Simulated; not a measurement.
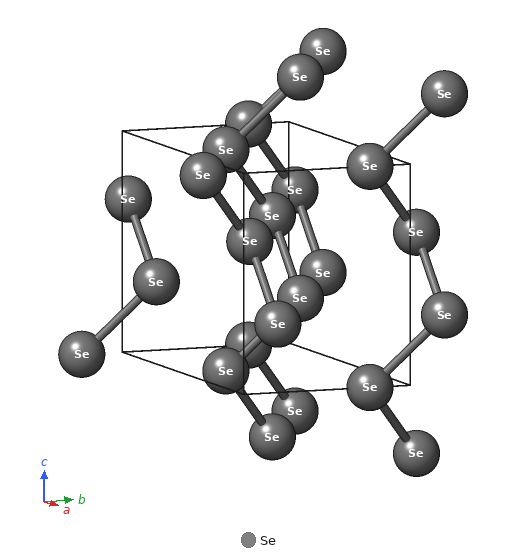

We look at a ball-and-stick model of the crystal slightly off an axis. The conventional unit cell is outlined; an atom on or near a face, edge or corner is repeated at each equivalent position. Bonds that leave the box are completed with the atoms at their other ends.

The composition is Se.

What are the neighbours of Se?

Answer. Two Se in a bent arrangement.

What is the topology of the bonding, in broad terms?

Answer. The bonds build Se chains along [001].

Starting structure: a structure listed in the Materials Project. The cell was then strained or its atoms displaced on purpose. It went into a calculation with the program.

Time and hardware: the r2SCAN single point behind this took 21 s of wall time on 4 threads of Intel Xeon Platinum 8488C (Sapphire Rapids). Shared host; development build.
